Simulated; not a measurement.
Geometry relaxation of VPbO₃ (part 1 of 2)

- system: VPbO₃ (Pm-3m, 5 atoms in the cell)
- method: DFT r2SCAN, scalar-relativistic, plane waves, PAW, spin-polarised

The structure was made by swapping elements on the sites of another compound; it need not be a known phase. It belongs to a series of runs on one base structure; here: Sn -> Pb, Ta -> V on all its sites, cell and atoms relaxed. Figures and captions count atoms from 1; the log counts them from 0 in places.

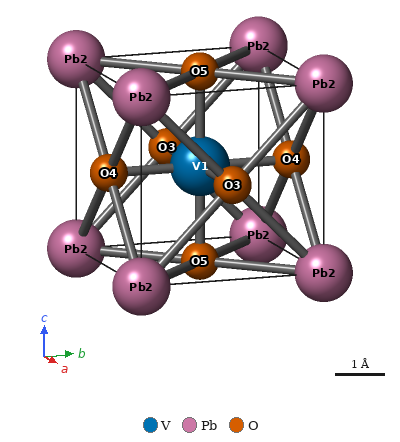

Fig. 1: The starting structure (ball-and-stick view of the cell of the calculation, seen slightly off an axis; atoms are numbered from 1 in the order of the input). An atom can appear more than once, as a periodic image.

Results in brief

```csv
quantity,value
outcome,converged
space group (tolerance 0.01 Å),Pm-3m (221)
electrons treated,45
free energy,−16546.2824 eV
Fermi energy,12.810 eV
gap on the k-point mesh,none (metallic)
net moment of the cell,1.00 μB
integrated absolute moment,1.26 μB
pressure,−0.07 GPa
final volume,58.19 Å³
largest force (length of the vector) at the end,under 0.001 eV/Å
final cell,"a = 3.875 Å, b = 3.875 Å, c = 3.875 Å, α = 90.00°, β = 90.00°, γ = 90.00°"
hardware,"1 thread of Arm Neoverse V2, 24 GiB of memory available, shared host"
wall time,48 s
peak memory,0.52 GiB
```

The electronic state found may not be the lowest one. Spin–orbit coupling is left out, which matters for Pb.

The input
```yaml
crystal:
  lattice:
    - [3.9884880903, 0.0, 0.0]
    - [0.0, 3.9884880903, 0.0]
    - [0.0, 0.0, 3.9884880903]
  atoms:
    - { symbol: V, position: [0.5, 0.5, 0.5], spin: 1.01 }
    - { symbol: Pb, position: [0.0, 0.0, 0.0] }
    - { symbol: O, position: [0.0, 0.5, 0.5] }
    - { symbol: O, position: [0.5, 0.0, 0.5] }
    - { symbol: O, position: [0.5, 0.5, 0.0] }
basis:
  ecutwfc: 500
kpoints:
  mp_grid: { grid: [6, 6, 6] }
hamiltonian:
  xc: r2scan
scf:
  occupations: { method: gaussian, width: 0.1 }
output:
  forces: true
  stress: true
  eigenvalues: true
  populations: true
magnetization:
  spin_polarized: true
relax:
  adjacent_minimum: "off"
  f_tol: 0.05
  max_steps: 60
  cell: { stress_tol: 0.5 }
```

Run as:
```bash
dft run input.yaml --threads 1 --pin off --max-ram 2560MiB --backend cpu --events-out ev --progress --plain --runs-dir out
```

What the program printed
```
Engine: dft, aarch64-unknown-linux-gnu
Pseudopotentials: kind: paw
Pseudopotential: V, paw, valence charge 13, recommended cutoff 500 eV (meta_gga), V.paw
Pseudopotential: Pb, paw, valence charge 14, recommended cutoff 500 eV (meta_gga), Pb.paw
Pseudopotential: O, paw, valence charge 6, recommended cutoff 500 eV (meta_gga), O.paw
Functional definition: r2SCAN
  parameter k0 = 0.174
  parameter k1 = 0.065
  parameter a1 = 4.9479
  exchange = r2scan_x(k0 = k0, k1 = k1, a1 = a1)
  correlation = r2scan_c
Crystal: 5 atoms, lattice volume = 63.449 Å³
Basis set: ecut = 500 eV, 1575 PW (Γ), exchange–correlation on 120×120×120 points (64 copies of the dense FFT grid, shifted against one another)
Bands: 29, of which v1, the nominal top of the filled ones, is band 23 counted from 1 (22 counted from 0)
Symmetry: 48 space group operations
Space group: Pm-3m (ITA 221), of the structure as read, at distance tolerance 4.0e-5 Å
Magnetic group: BNS 221.92 (UNI 1594), of the structure as read, at distance tolerance 4.0e-5 Å
k-points: 20 of 216
Non-local potential: V, projectors of the file, l = 0: 3, l = 1: 2, l = 2: 3, l = 3: 1
Non-local potential: Pb, projectors of the file, l = 0: 2, l = 1: 2, l = 2: 2, l = 3: 2
Non-local potential: O, projectors of the file, l = 0: 2, l = 1: 2, l = 2: 1
PAW form: soft (Blöchl's): semilocal exchange-correlation on the pseudo side does not see the compensation charge
PAW frozen core: V, regenerated for the run's functional (the file was generated under x = pbe(κ = 0.804, μ = 0.2195149727645171), c = pbe(β = 0.06672455060314922))
PAW frozen core: Pb, regenerated for the run's functional (the file was generated under x = pbe(κ = 0.804, μ = 0.2195149727645171), c = pbe(β = 0.06672455060314922))
PAW frozen core: O, regenerated for the run's functional (the file was generated under x = pbe(κ = 0.804, μ = 0.2195149727645171), c = pbe(β = 0.06672455060314922))
PAW one-centre angular grid: V, 590 points (default); XC on 160 Gauss nodes
PAW one-centre angular grid: Pb, 590 points (default); XC on 160 Gauss nodes
PAW one-centre angular grid: O, 302 points (default); XC on 160 Gauss nodes
Initial density: superposition of atomic densities (chi_scale 0.1, normalization cell, long waves kept (reshape's long-wave potential 0.00 eV rms))
Starting moments: Σ|m| = 1.01 μB on 1 of 5 sites
Initial wavefunctions: pseudopotential atomic-orbital guess
Functional: x = r2scan, c = r2scan; τ floored in thin density (d = 2e-4 eV/Å³)
SCF iter   1: F=—  HF=-16546.474208 eV  |F-HF|=—  |Δ(HF+E_count)|=         —  Δρ=2.78e-2 (↑2.53e-2 ↓2.78e-2)  dr2=2.32e0  dr2_τ=7.93e-2  dr2_m=3.60e-2  M=0.871 μB ∫|m|=1.074 μB  β_m=1.00  ethr=3.10e-3  ⟨swp⟩=6.2  Hψ=4522  notcnv=0
Mixer restart at iter 1: flushing history
preconditioner: auto → Kerker (q_TF=auto, 2.576 Å⁻¹)  [metal: Δε(μ)=0.063 eV  Ē_g=12.828 eV  σ=0.100 eV  W_gap=0.33  n_scr=18 (ndim 8)  ℏωp=28.4 eV  f_vac=0.000  D(μ)=3.45/eV (n_scr^D=26)]
spin=Collinear: Kerker preconditioning applied to the charge; magnetization (m = ρ↑ − ρ↓) channel mixes plain (no charge-response kernel on spin).
SCF iter   2: F=—  HF=-16546.261763 eV  |F-HF|=—  |Δ(HF+E_count)|=   2.12e-1  Δρ=2.05e-2 (↑2.05e-2 ↓1.84e-2)  dr2=1.39e0  dr2_τ=1.02e-2  dr2_m=1.20e-2  M=0.970 μB ∫|m|=1.178 μB  β_m=0.77  ethr=3.10e-3  ⟨swp⟩=2.0  Hψ=1675  notcnv=0  defer=48  κ⁻¹=1.0e0(r=1)
preconditioner: auto → Resta (q_TF=auto, 2.576 Å⁻¹)  ε∞=5.9  [insulator: Δε(μ)=0.310 eV  Ē_g=12.753 eV  σ=0.100 eV  W_gap=0.53  n_scr=18 (ndim 8)  ℏωp=28.4 eV  f_vac=0.000  D(μ)=3.87/eV (n_scr^D=32)  ε∞_Penn≈5.9]
spin=Collinear: Resta preconditioning applied to the charge; magnetization (m = ρ↑ − ρ↓) channel mixes plain (no charge-response kernel on spin).
SCF iter   3: F=—  HF=-16546.106358 eV  |F-HF|=—  |Δ(HF+E_count)|=   1.55e-1  Δρ=1.27e-2 (↑1.27e-2 ↓1.25e-2)  dr2=6.18e-1  dr2_τ=4.13e-3  dr2_m=7.78e-4  M=1.000 μB ∫|m|=1.273 μB  β_m=1.00  ethr=3.08e-3  ⟨swp⟩=2.0  Hψ=1344  notcnv=0  defer=48  κ⁻¹=1.8e-1(r=2)
SCF iter   4: F=—  HF=-16546.033871 eV  |F-HF|=—  |Δ(HF+E_count)|=   7.25e-2  Δρ=6.03e-3 (↑6.03e-3 ↓5.60e-3)  dr2=1.12e-1  dr2_τ=1.21e-3  dr2_m=2.72e-4  M=1.000 μB ∫|m|=1.341 μB  β_m=1.00  ethr=1.37e-3  ⟨swp⟩=2.3  Hψ=1698  notcnv=0  defer=48  κ⁻¹=5.4e-2(r=3)
SCF iter   5: F=—  HF=-16546.001731 eV  |F-HF|=—  |Δ(HF+E_count)|=         —  Δρ=3.86e-3 (↑3.38e-3 ↓3.86e-3)  dr2=2.36e-2  dr2_τ=6.02e-4  dr2_m=7.77e-5  M=1.000 μB ∫|m|=1.367 μB  β_m=1.00  ethr=2.48e-4  ⟨swp⟩=2.1  Hψ=1781  notcnv=0  defer=48
Mixer restart at iter 5: flushing history
SCF iter   6: F=—  HF=-16546.012877 eV  |F-HF|=—  |Δ(HF+E_count)|=   1.11e-2  Δρ=2.69e-3 (↑2.57e-3 ↓2.69e-3)  dr2=1.35e-2  dr2_τ=2.89e-4  dr2_m=4.65e-6  M=1.000 μB ∫|m|=1.367 μB  β_m=1.00  ethr=5.23e-5  ⟨swp⟩=2.1  Hψ=1656  notcnv=0  defer=44  κ⁻¹=1.0e0(r=1)
SCF iter   7: F=—  HF=-16546.027572 eV  |F-HF|=—  |Δ(HF+E_count)|=   1.47e-2  Δρ=6.68e-4 (↑6.67e-4 ↓6.68e-4)  dr2=8.15e-4  dr2_τ=2.02e-5  dr2_m=2.51e-6  M=1.000 μB ∫|m|=1.367 μB  β_m=1.00  ethr=3.01e-5  ⟨swp⟩=2.0  Hψ=2252  notcnv=0  defer=46  κ⁻¹=6.1e-3(r=2)
SCF iter   8: F=—  HF=-16546.027529 eV  |F-HF|=—  |Δ(HF+E_count)|=   4.29e-5  Δρ=4.09e-4 (↑4.02e-4 ↓4.09e-4)  dr2=2.61e-4  dr2_τ=6.78e-6  dr2_m=3.97e-7  M=1.000 μB ∫|m|=1.366 μB  β_m=1.00  ethr=1.81e-6  ⟨swp⟩=2.4  Hψ=1704  notcnv=0  defer=46  κ⁻¹=2.1e-3(r=3)
SCF iter   9: F=—  HF=-16546.027483 eV  |F-HF|=—  |Δ(HF+E_count)|=   4.58e-5  Δρ=1.82e-4 (↑1.82e-4 ↓1.43e-4)  dr2=3.37e-5  dr2_τ=1.11e-6  dr2_m=5.68e-7  M=1.000 μB ∫|m|=1.367 μB  β_m=1.00  ethr=5.79e-7  ⟨swp⟩=2.4  Hψ=2046  notcnv=0  defer=46  κ⁻¹=7.3e-4(r=4)
SCF iter  10: F=—  HF=-16546.027537 eV  |F-HF|=—  |Δ(HF+E_count)|=   5.46e-5  Δρ=8.51e-5 (↑8.51e-5 ↓8.27e-5)  dr2=1.38e-5  dr2_τ=2.40e-7  dr2_m=2.37e-8  M=1.000 μB ∫|m|=1.368 μB  β_m=1.00  ethr=7.50e-8  ⟨swp⟩=2.0  Hψ=1551  notcnv=0  defer=46  κ⁻¹=1.2e-4(r=5)
SCF iter  11: F=—  HF=-16546.027552 eV  |F-HF|=—  |Δ(HF+E_count)|=   1.47e-5  Δρ=4.26e-5 (↑4.26e-5 ↓4.11e-5)  dr2=4.51e-6  dr2_τ=5.44e-8  dr2_m=5.67e-9  M=1.000 μB ∫|m|=1.368 μB  β_m=1.00  ethr=3.08e-8  ⟨swp⟩=2.3  Hψ=1656  notcnv=0  defer=46  κ⁻¹=4.2e-5(r=6)
SCF iter  12: F=—  HF=-16546.027555 eV  |F-HF|=—  |Δ(HF+E_count)|=   2.92e-6  Δρ=2.00e-5 (↑2.00e-5 ↓1.28e-5)  dr2=5.03e-7  dr2_τ=1.27e-8  dr2_m=2.04e-8  M=1.000 μB ∫|m|=1.368 μB  β_m=1.00  ethr=1.00e-8  ⟨swp⟩=2.1  Hψ=1588  notcnv=0  defer=46  κ⁻¹=5.5e-6(r=7)
SCF iter  13: F=—  HF=-16546.027555 eV  |F-HF|=—  |Δ(HF+E_count)|=   4.04e-7  Δρ=6.13e-6 (↑6.13e-6 ↓6.02e-6)  dr2=3.70e-8  dr2_τ=1.24e-9  dr2_m=1.36e-10  M=1.000 μB ∫|m|=1.368 μB  β_m=1.00  ethr=1.12e-9  ⟨swp⟩=2.1  Hψ=1948  notcnv=0  defer=46  κ⁻¹=1.2e-6(r=8)
SCF iter  14: F=-16546.027555 eV  HF=-16546.027555 eV  |F-HF|=1.04e-8  |Δ(HF+E_count)|=   8.55e-9  Δρ=3.32e-6 (↑3.13e-6 ↓3.32e-6)  dr2=1.24e-8  dr2_τ=3.78e-10  dr2_m=1.85e-10  M=1.000 μB ∫|m|=1.368 μB  ethr=8.22e-11  ⟨swp⟩=6.2  Hψ=4400  notcnv=0
SCF 1 converged in 14 iterations: F = -16546.027555 eV  dr2 = 1.24e-8
  greatest PAW one-centre occupation: 1.000 electrons in one spin orbital (limit 2), on the V atom at site 0 (counted from 0), in its partial waves of l = 0
relax step   1: F+E_penalty+E_count = -16546.02755550 eV  Δ(F+E_penalty+E_count) = +0.000e0 eV  max|allowed force component| = 1.462e-28 eV/Å  Δτ_max = 0.0000 Å  P = -14.267 GPa  Ω = 63.449 Å³  (14 SCF iters, dr2 threshold 1.00e-7 eV, accepted)
Crystal: 5 atoms, lattice volume = 58.187 Å³
Basis set: ecut = 500 eV, 1419 PW (Γ), exchange–correlation on 120×120×120 points (64 copies of the dense FFT grid, shifted against one another)
Initial density: handed on by an earlier stage of this run
Starting moments: Σ|m| = 1.01 μB on 1 of 5 sites; this step starts from the density that it was given
Initial wavefunctions: those handed on with the density
iter 1 solved again at ethr=1.75e-4 eV; its pass at ethr=3.10e-3 eV (dr2=7.87e-2 eV) is discarded
SCF iter   1: F=—  HF=-16545.997863 eV  |F-HF|=—  |Δ(HF+E_count)|=         —  Δρ=8.10e-3 (↑8.10e-3 ↓5.20e-3)  dr2=7.78e-2  dr2_τ=6.74e-2  dr2_m=3.24e-3  M=1.000 μB ∫|m|=1.274 μB  β_m=1.00  ethr=1.75e-4  ⟨swp⟩=2.0  Hψ=6674  notcnv=0
preconditioner: auto → Kerker (q_TF=auto, 2.614 Å⁻¹)  [metal: Δε(μ)=0.032 eV  Ē_g=13.682 eV  σ=0.100 eV  W_gap=0.18  n_scr=18 (ndim 8)  ℏωp=29.6 eV  f_vac=0.000  D(μ)=3.49/eV (n_scr^D=32)]
spin=Collinear: Kerker preconditioning applied to the charge; magnetization (m = ρ↑ − ρ↓) channel mixes plain (no charge-response kernel on spin).
SCF iter   2: F=—  HF=-16546.271514 eV  |F-HF|=—  |Δ(HF+E_count)|=   2.74e-1  Δρ=3.53e-3 (↑3.53e-3 ↓3.16e-3)  dr2=2.44e-2  dr2_τ=1.87e-4  dr2_m=1.13e-4  M=1.000 μB ∫|m|=1.269 μB  β_m=1.00  ethr=1.73e-4  ⟨swp⟩=2.0  Hψ=2358  notcnv=0  defer=1  κ⁻¹=1.0e0(r=1)
SCF iter   3: F=—  HF=-16546.272106 eV  |F-HF|=—  |Δ(HF+E_count)|=   5.92e-4  Δρ=1.83e-3 (↑1.83e-3 ↓1.72e-3)  dr2=8.40e-3  dr2_τ=1.28e-4  dr2_m=8.84e-6  M=1.000 μB ∫|m|=1.271 μB  β_m=1.00  ethr=5.42e-5  ⟨swp⟩=1.7  Hψ=1450  notcnv=0  defer=1  κ⁻¹=1.1e-1(r=2)
SCF iter   4: F=—  HF=-16546.278538 eV  |F-HF|=—  |Δ(HF+E_count)|=   6.43e-3  Δρ=1.52e-3 (↑1.52e-3 ↓1.47e-3)  dr2=7.19e-3  dr2_τ=4.32e-5  dr2_m=1.03e-6  M=1.000 μB ∫|m|=1.273 μB  β_m=1.00  ethr=1.87e-5  ⟨swp⟩=1.0  Hψ=1168  notcnv=0  defer=2  κ⁻¹=1.5e-3(r=3)
SCF iter   5: F=—  HF=-16546.285331 eV  |F-HF|=—  |Δ(HF+E_count)|=   6.79e-3  Δρ=7.49e-4 (↑7.49e-4 ↓6.87e-4)  dr2=1.95e-3  dr2_τ=1.70e-5  dr2_m=9.81e-6  M=1.000 μB ∫|m|=1.275 μB  β_m=1.00  ethr=1.60e-5  ⟨swp⟩=2.0  Hψ=2213  notcnv=0  defer=7  κ⁻¹=3.5e-4(r=4)
SCF iter   6: F=—  HF=-16546.283642 eV  |F-HF|=—  |Δ(HF+E_count)|=   1.69e-3  Δρ=5.68e-4 (↑5.68e-4 ↓5.57e-4)  dr2=5.86e-4  dr2_τ=1.48e-5  dr2_m=4.35e-7  M=1.000 μB ∫|m|=1.270 μB  β_m=1.00  ethr=4.33e-6  ⟨swp⟩=1.5  Hψ=1551  notcnv=0  defer=7  κ⁻¹=2.4e-4(r=5)
SCF iter   7: F=—  HF=-16546.285136 eV  |F-HF|=—  |Δ(HF+E_count)|=   1.49e-3  Δρ=2.26e-4 (↑2.26e-4 ↓2.16e-4)  dr2=8.93e-5  dr2_τ=1.56e-6  dr2_m=1.59e-6  M=1.000 μB ∫|m|=1.266 μB  β_m=1.00  ethr=1.30e-6  ⟨swp⟩=2.0  Hψ=2196  notcnv=0  defer=14  κ⁻¹=7.4e-5(r=6)
SCF iter   8: F=—  HF=-16546.285191 eV  |F-HF|=—  |Δ(HF+E_count)|=   5.46e-5  Δρ=1.43e-4 (↑1.41e-4 ↓1.43e-4)  dr2=3.08e-5  dr2_τ=6.41e-7  dr2_m=4.05e-7  M=1.000 μB ∫|m|=1.267 μB  β_m=1.00  ethr=1.99e-7  ⟨swp⟩=2.1  Hψ=1980  notcnv=0  defer=16  κ⁻¹=2.1e-5(r=7)
SCF iter   9: F=—  HF=-16546.285172 eV  |F-HF|=—  |Δ(HF+E_count)|=   1.90e-5  Δρ=5.25e-5 (↑4.49e-5 ↓5.25e-5)  dr2=5.07e-6  dr2_τ=8.72e-8  dr2_m=1.37e-7  M=1.000 μB ∫|m|=1.267 μB  β_m=1.00  ethr=6.85e-8  ⟨swp⟩=2.3  Hψ=1873  notcnv=0  defer=16  κ⁻¹=4.9e-6(r=8)
SCF iter  10: F=—  HF=-16546.285177 eV  |F-HF|=—  |Δ(HF+E_count)|=   5.52e-6  Δρ=3.50e-5 (↑3.50e-5 ↓3.04e-5)  dr2=1.38e-6  dr2_τ=3.70e-8  dr2_m=1.21e-8  M=1.000 μB ∫|m|=1.267 μB  β_m=1.00  ethr=1.13e-8  ⟨swp⟩=1.9  Hψ=1679  notcnv=0  defer=16  κ⁻¹=5.7e-6(r=8)
SCF iter  11: F=—  HF=-16546.285180 eV  |F-HF|=—  |Δ(HF+E_count)|=   3.18e-6  Δρ=1.69e-5 (↑1.47e-5 ↓1.69e-5)  dr2=4.24e-7  dr2_τ=7.94e-9  dr2_m=6.36e-9  M=1.000 μB ∫|m|=1.267 μB  β_m=1.00  ethr=3.06e-9  ⟨swp⟩=2.0  Hψ=1935  notcnv=0  defer=16  κ⁻¹=7.7e-6(r=8)
SCF iter  12: F=—  HF=-16546.285180 eV  |F-HF|=—  |Δ(HF+E_count)|=   5.33e-7  Δρ=1.42e-5 (↑1.42e-5 ↓1.03e-5)  dr2=3.13e-7  dr2_τ=5.41e-9  dr2_m=3.27e-9  M=1.000 μB ∫|m|=1.267 μB  β_m=1.00  ethr=9.43e-10  ⟨swp⟩=2.0  Hψ=1996  notcnv=0  defer=16  κ⁻¹=1.0e-5(r=8)
SCF iter  13: F=—  HF=-16546.285180 eV  |F-HF|=—  |Δ(HF+E_count)|=   5.47e-7  Δρ=5.66e-6 (↑5.66e-6 ↓5.03e-6)  dr2=4.23e-8  dr2_τ=7.58e-10  dr2_m=6.64e-10  M=1.000 μB ∫|m|=1.267 μB  β_m=1.00  ethr=6.96e-10  ⟨swp⟩=2.1  Hψ=1575  notcnv=0  defer=16  κ⁻¹=4.9e-6(r=8)
SCF iter  14: F=-16546.285180 eV  HF=-16546.285180 eV  |F-HF|=1.08e-7  |Δ(HF+E_count)|=   2.50e-8  Δρ=7.98e-6 (↑7.98e-6 ↓5.42e-6)  dr2=1.28e-7  dr2_τ=1.27e-9  dr2_m=9.62e-10  M=1.000 μB ∫|m|=1.267 μB  ethr=9.41e-11  ⟨swp⟩=4.6  Hψ=3917  notcnv=0
SCF 2 converged in 14 iterations: F = -16546.285180 eV  dr2 = 1.28e-7
  greatest PAW one-centre occupation: 1.000 electrons in one spin orbital (limit 2), on the V atom at site 0 (counted from 0), in its partial waves of l = 1
relax step   2: F+E_penalty+E_count = -16546.28518028 eV  Δ(F+E_penalty+E_count) = -2.576e-1 eV  max|allowed force component| = 2.209e-29 eV/Å  Δτ_max = 0.0000 Å  P = -0.098 GPa  Ω = 58.187 Å³  energy of the carried Pulay correction = +2.342e-3 eV  (14 SCF iters, dr2 threshold 5.00e-7 eV, accepted)
Initial wavefunctions: pseudopotential atomic-orbital guess (no wavefunctions were taken with the density)
iter 1 solved again at ethr=1.31e-7 eV; its pass at ethr=3.10e-3 eV (dr2=5.91e-5 eV) is discarded
```
